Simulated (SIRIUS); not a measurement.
# Mg (Fm-3m) in SIRIUS: further runs, part 2 of 3

SIRIUS 7.12.0. Earlier steps stand in the parts before.

### 3 Single point, rPW86PBE+D3, non-collinear spin, ferromagnetic start

Contents of run.py:

```python
import json, subprocess
import numpy as np
from ase import Atoms
from ase.io import read
from ase.calculators.calculator import Calculator, all_changes
from ase.units import Bohr, Hartree, GPa
from ase.spacegroup import crystal
from ase.calculators.mixing import SumCalculator
from dftd3.ase import DFTD3

class Sirius(Calculator):
    """Writes sirius.json, runs sirius.scf and reads out.json."""
    implemented_properties = ["energy", "free_energy", "forces", "stress", "magmom"]

    def __init__(self, config, files):
        super().__init__()
        self.config, self.files, self.calls = config, files, 0

    def calculate(self, atoms=None, properties=["energy"], system_changes=all_changes):
        super().calculate(atoms, properties, system_changes)
        symbols = atoms.get_chemical_symbols()
        types = list(dict.fromkeys(symbols))
        order = [i for t in types for i, s in enumerate(symbols) if s == t]
        frac = atoms.get_scaled_positions(wrap=False)
        m = atoms.get_initial_magnetic_moments()
        m = m if m.ndim == 2 else np.c_[0 * m, 0 * m, m]
        spin = self.config["parameters"]["num_mag_dims"] > 0
        rows = {t: [list(frac[i]) + (list(m[i]) if spin else []) for i in order if symbols[i] == t] for t in types}
        cell = {"lattice_vectors": (atoms.cell[:] / Bohr).tolist(), "atom_types": types, "atom_files": self.files, "atoms": rows}
        json.dump({**self.config, "unit_cell": cell}, open("sirius.json", "w"), indent=1)
        self.calls += 1
        with open(f"sirius_{self.calls:03d}.out", "w") as log:
            subprocess.run(["sirius.scf", "--input=sirius.json", "--output=out.json"], stdout=log, stderr=subprocess.STDOUT, check=True)
        gs = json.load(open("out.json"))["ground_state"]
        if not gs["converged"]:
            raise RuntimeError("SCF did not converge")
        self.results = {"energy": gs["energy"]["free"] * Hartree, "free_energy": gs["energy"]["free"] * Hartree}
        if "forces" in gs:
            f = np.zeros((len(atoms), 3))
            f[order] = np.array(gs["forces"]) * Hartree / Bohr
            self.results["forces"] = f
        if "stress" in gs:
            s = np.array(gs["stress"]) * Hartree / Bohr**3
            self.results["stress"] = s.flat[[0, 4, 8, 5, 2, 1]]
        if spin:
            self.results["magmom"] = gs["magnetisation"]["total"][2]

atoms = crystal(['Mg'], [(0.0, 0.0, 0.0)],
                spacegroup=225, setting=1, cellpar=[4.488512, 4.488512, 4.488512, 90.0, 90.0, 90.0])
atoms.set_initial_magnetic_moments([[0.354, 0.354, 0.0], [0.354, 0.354, 0.0], [0.354, 0.354, 0.0], [0.354, 0.354, 0.0]])
config = {
    "control": {
        "processing_unit": 'cpu',
        "verbosity": 2,
        "num_bands_to_print": 58,
        "print_forces": True,
        "print_stress": True,
    },
    "parameters": {
        "electronic_structure_method": 'pseudopotential',
        "xc_functionals": ['XC_GGA_X_RPW86', 'XC_GGA_C_PBE'],
        "gk_cutoff": 6.4,
        "pw_cutoff": 20.0,
        "ngridk": [3, 3, 3],
        "shiftk": [0, 0, 0],
        "smearing": 'cold',
        "smearing_width": 0.0036749322,
        "num_bands": 58,
        "num_mag_dims": 3,
        "num_dft_iter": 100,
        "energy_tol": 1e-08,
        "density_tol": 1e-06,
    },
    "iterative_solver": {
        "type": 'davidson',
        "min_tolerance": 1e-10,
    },
    "mixer": {
        "type": 'anderson',
        "beta": 0.5,
        "max_history": 8,
    },
    "settings": {
        "tol_ne": 1e-10,
        "smooth_initial_mag": True,
    },
}
dft = Sirius(config, {'Mg': 'Mg.json'})
atoms.calc = SumCalculator([dft, DFTD3(method="rpw86pbe", damping="d3zero")])
results = {"symbols": atoms.get_chemical_symbols(), "cell": atoms.cell[:].tolist(), "frac": atoms.get_scaled_positions(wrap=False).tolist(), "steps": []}

def note():
    results["steps"].append({"energy": atoms.get_potential_energy(), "cell": atoms.cell[:].tolist(), "positions": atoms.positions.tolist(),
                             "forces": atoms.get_forces().tolist(), "stress": atoms.get_stress().tolist()})
    json.dump(results, open("results.json", "w"))

note()
print("free energy (eV):", round(atoms.get_potential_energy(), 6))
print("forces (eV/A):\n", atoms.get_forces().round(5))
print("stress (GPa, Voigt, tension positive):", (atoms.get_stress() / GPa).round(4))
json.dump(results, open("results.json", "w"))
```

Potentials or basis: JTH 2.0 PBE (PAW).

Launch:

```bash
$ upf_to_json Mg.GGA_PBE-JTH.UPF
$ OMP_NUM_THREADS=1 python run.py
```

Output:

```text
free energy (eV): -7735.073988
forces (eV/A):
 [[-0. -0. -0.]
 [-0.  0.  0.]
 [ 0.  0. -0.]
 [-0. -0.  0.]]
stress (GPa, Voigt, tension positive): [ 0.2927  0.2927  0.2927 -0.     -0.      0.    ]
```

sirius_001.out:

```text
[info] SIRIUS version : 7.12.0
[info] number of MPI ranks           : 1
[info] MPI grid                      : 1 1
[info] maximum number of OMP threads : 1
[fft] FFT context for density and potential
[fft] =====================================
[fft]   comm size                             : 1
[fft]   plane wave cutoff                     : 20
[fft]   grid size                             : 60 60 60   total : 216000
[fft]   grid limits                           : -29 30   -29 30   -29 30
[fft]   number of G-vectors within the cutoff : 41101
[fft]   local number of G-vectors             : 41101
[fft]   number of G-shells                    : 2077
[fft] FFT context for coarse grid
[fft] =====================================
[fft]   comm size                             : 1
[fft]   plane wave cutoff                     : 12.8
[fft]   grid size                             : 40 40 40   total : 64000
[fft]   grid limits                           : -19 20   -19 20   -19 20
[fft]   number of G-vectors within the cutoff : 10816
[fft]   local number of G-vectors             : 10816
[fft]   number of G-shells                    : 607
[unit cell] lattice vectors
[unit cell]   a1 :       8.4820583925      0.0000000000      0.0000000000
[unit cell]   a2 :       0.0000000000      8.4820583925      0.0000000000
[unit cell]   a3 :       0.0000000000      0.0000000000      8.4820583925
[unit cell] reciprocal lattice vectors
[unit cell]   b1 :       0.7407618548      0.0000000000      0.0000000000
[unit cell]   b2 :       0.0000000000      0.7407618548      0.0000000000
[unit cell]   b3 :       0.0000000000      0.0000000000      0.7407618548
[unit cell] unit cell volume :       610.24435929 [a.u.^3]
[unit cell] 1/sqrt(omega)    :         0.04048071
[unit cell] MT volume        :         0.00000000 ( 0.00%)
[unit cell] IT volume        :       610.24435929 (100.00%)
[unit cell] number of atom types : 1
[unit cell] type id : 0 symbol : Mg mt_radius :  14.918370 num_atoms : 4
[unit cell] total number of atoms : 4
[unit cell] number of symmetry classes : 1
[unit cell] number of PAW atoms : 4
[unit cell] PAW atoms : 0 1 2 3
[unit cell] atom id  type id  class id             position                      vector_field
[unit cell] ------------------------------------------------------------------------------------------
[unit cell]      0        0        0      0.00000   0.00000   0.00000      0.35400   0.35400   0.00000
[unit cell]      1        0        0      0.00000   0.50000   0.50000      0.35400   0.35400   0.00000
[... 419 lines left out ...]
[find]    1 [  0.00000,  -0.00000,  -0.00000]    0.000000
[find]    2 [  0.00000,  -0.00000,  -0.00000]    0.000000
[find]    3 [  0.00000,  -0.00000,  -0.00000]    0.000000
[find] total charge          : 40.000000
[find] total moment          : [ -0.00000,   0.00000,  -0.00000], magnitude : 0.000001
[find] Energy
[find] --------------------------------------------------------------------------------
[find] valence_eval_sum               :     -51.48707599
[find] <rho|V^{XC}>                   :     -34.92096013
[find] <rho|E^{XC}>                   :     -26.92532129
[find] <mag|B^{XC}>                   :      -0.00000000
[find] <rho|V^{H}>                    :     120.88668580
[find] one-electron contribution      :    -213.28412663 (Ha),    -426.56825326 (Ry)
[find] hartree contribution           :      60.44334290
[find] xc contribution                :     -26.92532129
[find] ewald contribution             :    -108.10729806
[find] PAW contribution               :       3.64950816
[find] smearing (-TS)                 :      -0.00107215
[find] SCF correction                 :      -0.00000763
[find] Total energy                   :    -284.22390255 (Ha),    -568.44780510 (Ry)
[find] Free energy (E-TS)             :    -284.22497470 (Ha),    -568.44994939 (Ry)
[find] band gap (eV)                  :       0.00000000
[find] Efermi                         :       0.24788590
[ground_state] === stress tensor components [kbar] ===
[ground_state] === stress_kin ===
[ground_state] -4451.211419    0.000000    0.000000
[ground_state]     0.000000-4451.211419    0.000000
[ground_state]     0.000000    0.000000-4451.211419
[ground_state] === stress_har ===
[ground_state] -9713.618726    0.000000    0.000000
[ground_state]     0.000000-9713.618726    0.000000
[ground_state]     0.000000    0.000000-9713.618726
[ground_state] === stress_ewald ===
[ground_state] 17373.510870    0.000000    0.000000
[ground_state]     0.00000017373.510870    0.000000
[ground_state]     0.000000    0.00000017373.510870
[ground_state] === stress_vloc ===
[ground_state]  2946.852619    0.000000    0.000000
[ground_state]     0.000000 2946.852619    0.000000
[ground_state]     0.000000    0.000000 2946.852619
[ground_state] === stress_xc ===
[ground_state]  4114.633639    0.000000    0.000000
[ground_state]     0.000000 4114.633639    0.000000
[ground_state]     0.000000    0.000000 4114.633639
[ground_state] === stress_nonloc ===
[ground_state]   336.150650    0.000000   -0.000000
[ground_state]     0.000000  336.150650    0.000000
[ground_state]    -0.000000    0.000000  336.150650
[ground_state] === stress_us ===
[ground_state] -10617.894810   -0.000000    0.000000
[ground_state]    -0.000000-10617.894810   -0.000000
[ground_state]     0.000000   -0.000000-10617.894810
[ground_state] === stress_us_nl ===
[ground_state] -10281.744160   -0.000000   -0.000000
[ground_state]    -0.000000-10281.744160    0.000000
[ground_state]    -0.000000    0.000000-10281.744160
[ground_state] === stress_total ===
[ground_state]   -11.577177   -0.000000    0.000000
[ground_state]    -0.000000  -11.577177    0.000000
[ground_state]     0.000000    0.000000  -11.577177
[ground_state] ==== total Forces in Ha/bohr =====
[ground_state] atom:    0, force:       0.0000000      0.0000000      0.0000000
[ground_state] atom:    1, force:       0.0000000      0.0000000      0.0000000
[ground_state] atom:    2, force:       0.0000000      0.0000000      0.0000000
[ground_state] atom:    3, force:       0.0000000      0.0000000      0.0000000
[ground_state] ==== ultrasoft contribution from Qij =====
[ground_state] atom:    0, force:       0.0000000      0.0000000      0.0000000
[ground_state] atom:    1, force:       0.0000000      0.0000000      0.0000000
[ground_state] atom:    2, force:       0.0000000      0.0000000      0.0000000
[ground_state] atom:    3, force:       0.0000000      0.0000000      0.0000000
[ground_state] ==== non-local contribution from Beta-projector =====
[ground_state] atom:    0, force:       0.0000000      0.0000000      0.0000000
[ground_state] atom:    1, force:       0.0000000      0.0000000      0.0000000
[ground_state] atom:    2, force:       0.0000000      0.0000000      0.0000000
[ground_state] atom:    3, force:       0.0000000      0.0000000      0.0000000
[ground_state] ==== contribution from local potential =====
[ground_state] atom:    0, force:       0.0000000      0.0000000      0.0000000
[ground_state] atom:    1, force:       0.0000000      0.0000000      0.0000000
[ground_state] atom:    2, force:       0.0000000      0.0000000      0.0000000
[ground_state] atom:    3, force:       0.0000000      0.0000000      0.0000000
[ground_state] ==== contribution from core density =====
[ground_state] atom:    0, force:       0.0000000      0.0000000      0.0000000
[ground_state] atom:    1, force:       0.0000000      0.0000000      0.0000000
[ground_state] atom:    2, force:       0.0000000      0.0000000      0.0000000
[ground_state] atom:    3, force:       0.0000000      0.0000000      0.0000000
[ground_state] ==== Ewald forces from ions =====
[ground_state] atom:    0, force:       0.0000000      0.0000000      0.0000000
[ground_state] atom:    1, force:       0.0000000      0.0000000      0.0000000
[ground_state] atom:    2, force:       0.0000000      0.0000000      0.0000000
[ground_state] atom:    3, force:       0.0000000      0.0000000      0.0000000
[~DFT_ground_state] local op. applied: 10268
[~DFT_ground_state] evp. work count: 762.849
[~DFT_ground_state] number of iterative solver steps: 138
```

Run time: 82 s. Hardware: 1 thread of Intel Xeon Platinum 8375C at 2.90GHz (Ice Lake), shared host; peak memory 0.44 GiB.

Results:

```yaml
Free_energy: -7735.0740 eV
Pressure: -0.3 GPa
Band_gap_on_the_k_mesh: none (metal or under the smearing width)
Net_moment: 0.00 μB per cell
Absolute_moment: 0.00 μB per cell
Dispersion_energy_per_atom: -0.230 eV
```

Moments on the atoms (μB; x, y, z):
```
Mg  0.00 0.00 0.00
Mg  0.00 0.00 0.00
Mg  0.00 0.00 0.00
Mg  0.00 0.00 0.00
```

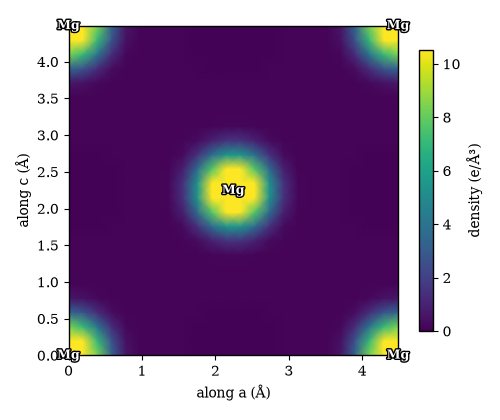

Electron density as the program wrote it (valence pseudo-density with augmentation) in the ac plane at y = 0.000 (fractional), which holds Mg.

Caveat: the k mesh is coarse (spacing up to 0.47 Å⁻¹), so the values aren't converged; the moments on the atoms are sums over spheres of half the shortest distance (1.6 Å at most), made after the run; the PAW data sets were made with another functional, which shifts forces and pressure a little.

### 4 Single point, revPBE+D3(BJ), collinear spin, ferromagnetic start

run.py: that of step 3 with these lines changed.

```diff
@@ -6,3 +6,2 @@
 from ase.units import Bohr, Hartree, GPa
-from ase.spacegroup import crystal
 from ase.calculators.mixing import SumCalculator
@@ -48,5 +47,4 @@
 
-atoms = crystal(['Mg'], [(0.0, 0.0, 0.0)],
-                spacegroup=225, setting=1, cellpar=[4.488512, 4.488512, 4.488512, 90.0, 90.0, 90.0])
-atoms.set_initial_magnetic_moments([[0.354, 0.354, 0.0], [0.354, 0.354, 0.0], [0.354, 0.354, 0.0], [0.354, 0.354, 0.0]])
+atoms = read("Mg.xyz")
+atoms.set_initial_magnetic_moments([0.5])
 config = {
@@ -55,3 +53,3 @@
         "verbosity": 2,
-        "num_bands_to_print": 58,
+        "num_bands_to_print": 11,
         "print_forces": True,
@@ -61,11 +59,11 @@
         "electronic_structure_method": 'pseudopotential',
-        "xc_functionals": ['XC_GGA_X_RPW86', 'XC_GGA_C_PBE'],
-        "gk_cutoff": 6.4,
-        "pw_cutoff": 20.0,
-        "ngridk": [3, 3, 3],
+        "xc_functionals": ['XC_GGA_X_PBE_R', 'XC_GGA_C_PBE'],
+        "gk_cutoff": 9.2,
+        "pw_cutoff": 27.6,
+        "ngridk": [10, 10, 10],
         "shiftk": [0, 0, 0],
         "smearing": 'cold',
-        "smearing_width": 0.0036749322,
-        "num_bands": 58,
-        "num_mag_dims": 3,
+        "smearing_width": 0.0003674932,
+        "num_bands": 11,
+        "num_mag_dims": 1,
         "num_dft_iter": 100,
@@ -77,2 +75,3 @@
         "min_tolerance": 1e-10,
+        "num_steps": 8,
     },
@@ -89,3 +88,3 @@
 dft = Sirius(config, {'Mg': 'Mg.json'})
-atoms.calc = SumCalculator([dft, DFTD3(method="rpw86pbe", damping="d3zero")])
+atoms.calc = SumCalculator([dft, DFTD3(method="revpbe", damping="d3bj")])
 results = {"symbols": atoms.get_chemical_symbols(), "cell": atoms.cell[:].tolist(), "frac": atoms.get_scaled_positions(wrap=False).tolist(), "steps": []}
```

Contents of Mg.xyz:

```xyz
1
Lattice="0.0000000000 2.2442560000 2.2442560000 2.2442560000 0.0000000000 2.2442560000 2.2442560000 2.2442560000 0.0000000000" Properties=species:S:1:pos:R:3 pbc="T T T"
Mg     0.0000000000      0.0000000000      0.0000000000
```

Potentials or basis: SG15 1.2 PBE (norm-conserving).

Launch:

```bash
$ upf_to_json Mg_ONCV_PBE-1.2.upf
$ OMP_NUM_THREADS=1 python run.py
```

It took 41 s on 1 thread of Intel Xeon Platinum 8375C at 2.90GHz (Ice Lake), shared host; peak memory 0.33 GiB.

The run converged. Its results:

| Property | Result |
| --- | --- |
| Free energy | -1479.8452 eV |
| Pressure | -1.8 GPa |
| Band gap on the k mesh | none (metal or under the smearing width) |
| Net moment | 0.01 μB per cell |
| Absolute moment | 0.01 μB per cell |
| Dispersion energy per atom | -0.551 eV |

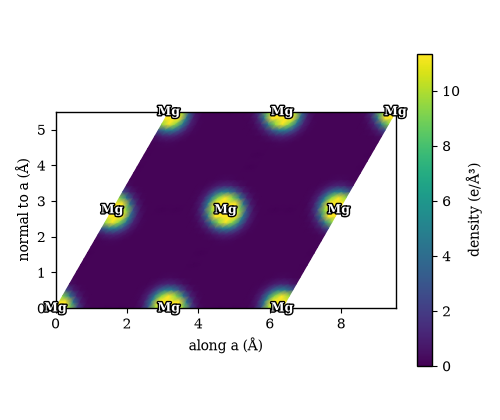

Electron density as the program wrote it (valence pseudo-density with augmentation) in the ac plane at y = 0.000 (fractional), which holds Mg.

Caveat: the potentials were made for another functional, which shifts forces and pressure.

[end of part 2 of 3]
